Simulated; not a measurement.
Ge16H6C2SO (slab)

```cif
data_structure
_symmetry_space_group_name_H-M 'P 1'
_symmetry_Int_Tables_number 1
_cell_length_a 8.0601
_cell_length_b 8.0601
_cell_length_c 26.8191
_cell_angle_alpha 90.000
_cell_angle_beta 90.000
_cell_angle_gamma 120.000
_cell_volume 1508.90
loop_
_atom_site_label
_atom_site_type_symbol
_atom_site_fract_x
_atom_site_fract_y
_atom_site_fract_z
_atom_site_occupancy
Ge1 Ge 0.66667 0.33333 0.29830 1
Ge2 Ge 0.66667 0.83333 0.29830 1
Ge3 Ge 0.16667 0.33333 0.29830 1
Ge4 Ge 0.16667 0.83333 0.29830 1
Ge5 Ge 0.50000 0.50000 0.32897 1
Ge6 Ge 0.50000 0.00000 0.32897 1
Ge7 Ge 0.00000 0.50000 0.32897 1
Ge8 Ge 0.00000 0.00000 0.32897 1
Ge9 Ge 0.02905 0.54103 0.42550 1
Ge10 Ge 0.03131 0.01882 0.42356 1
Ge11 Ge 0.52161 0.52629 0.42462 1
Ge12 Ge 0.50448 0.01644 0.42518 1
Ge13 Ge 0.84988 0.69126 0.45818 1
Ge14 Ge 0.85380 0.19065 0.44217 1
Ge15 Ge 0.35651 0.68904 0.45956 1
Ge16 Ge 0.35763 0.19767 0.45859 1
C1 C 0.15172 0.30266 0.58216 1
S1 S 0.97348 0.10208 0.54675 1
C2 C 0.82132 0.95601 0.59700 1
O1 O 0.85225 0.18022 0.52237 1
H1 H 0.24201 0.41035 0.55429 1
H2 H 0.23770 0.25502 0.60296 1
H3 H 0.08226 0.35823 0.60683 1
H4 H 0.77316 0.03845 0.61913 1
H5 H 0.69988 0.83334 0.57890 1
H6 H 0.90209 0.90725 0.61969 1
```

These are results of an electronic-structure code, DFT PBE+D3(BJ), scalar-relativistic, plane waves, PAW, not measurements.

### What will maps of the valence pseudo-density and electron localisation function show?

C–H (1.10 Å): the density is about 2 e/Å³ at the midpoint; the ELF climbs to about 1 towards the hydrogen, as it does in any bond to H; an ordinary covalent bond to hydrogen.
C–S (1.80 Å): ρ is about 1.3 e/Å³ halfway; the ELF peaks at about 0.95 between the atoms.

### Does the calculation make it a metal, or give it a gap?

It has no gap at the Fermi level at this level of theory.

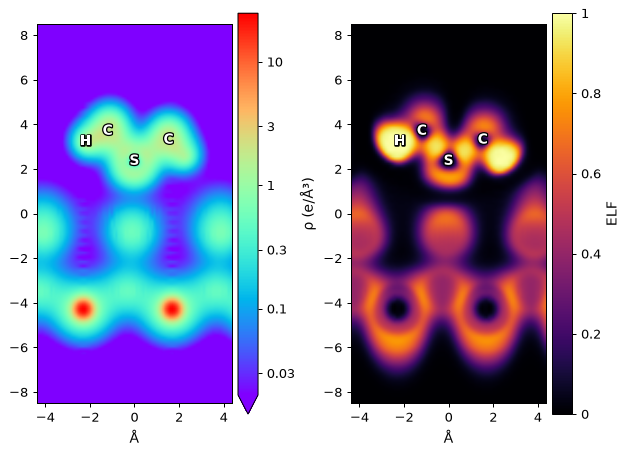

Computed valence pseudo-density and electron localisation function on the (11̄0) plane of the calculation cell, a cut from vacuum to vacuum, in this order. Atoms just off the plane (Ge, 0.3 Å away and H, 0.3 Å away) can leave unmarked features too.

Core electrons are frozen (PAW), and the valence fields are smoothed inside the atomic spheres.

The PBE+D3(BJ) relaxation behind this (26 atoms in its input) took 16 min of wall time on 4 threads of Intel Xeon 6975P-C (Granite Rapids), with a peak memory of 4.5 GiB. Command: `dft run input.yaml --threads 4 --pin off --max-ram 10240MiB --backend cpu --events-out ev --progress --plain --runs-dir out`. The host was shared, so the time is rough. The program was a development build.
